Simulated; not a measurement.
Given this structure:

```
In Ga N
1.0
     6.97147    0.00000    0.00000
    -3.48573    6.03747    0.00000
     0.00000    0.00000    5.66810
In Ga N
6 2 8
Direct
  0.16961 0.83039 0.49908
  0.66078 0.83039 0.49908
  0.16961 0.33922 0.49908
  0.83039 0.66078 0.99908
  0.33922 0.16961 0.99908
  0.83039 0.16961 0.99908
  0.66667 0.33333 0.49938
  0.33333 0.66667 0.99938
  0.17696 0.82304 0.88577
  0.64608 0.82304 0.88577
  0.17696 0.35392 0.88577
  0.66667 0.33333 0.84607
  0.33333 0.66667 0.34607
  0.82304 0.64608 0.38577
  0.35392 0.17696 0.38577
  0.82304 0.17696 0.38577
```

Give a crystallographic description of this input.

Answer. The structure is one of In$_{3}$GaN$_{4}$. The structure has P6_3mc (No. 186) symmetry and a primitive hexagonal lattice. Content of the cell: 6 In, 2 Ga, 8 N (Z = 2). Each In atom has four N in a tetrahedral arrangement at 2.16 to 2.19 Å around it. Ga is surrounded by four N in a tetrahedral arrangement at 1.97 to 2.00 Å. Each N atom is coordinated by three In and one Ga in a distorted tetrahedral arrangement (2.16 to 2.19 Å to In, 1.97 to 2.00 Å to Ga). The bonds build a three-dimensional framework.

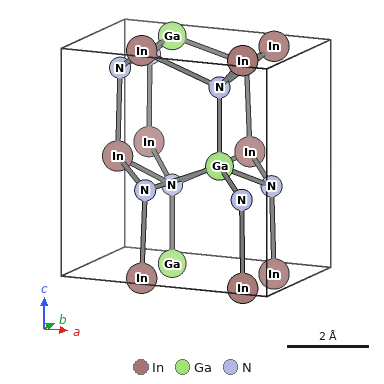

Crystal structure, ball-and-stick style, seen slightly off an axis. The conventional unit cell is drawn as a box. Colours: indium brown, gallium green, nitrogen light blue.

Starting structure: a structure listed in the Materials Project. Earlier steps of the study may have refined or changed the cell and positions. It was the input of a calculation with the program.

At this level of theory the cell isn't at rest (stretched, at -5 GPa), so its distances can differ from those at equilibrium, the more so the softer the solid.

The run behind this (16 atoms in its input) took 40 s on one thread of AMD EPYC 9R45 (Zen 5), with a peak memory of 1.2 GiB. Command: `dft run input.yaml --threads 1 --pin off --max-ram 3072MiB --backend cpu --events-out ev --progress --plain --runs-dir out`. The host was shared with other jobs. The program was a development build.
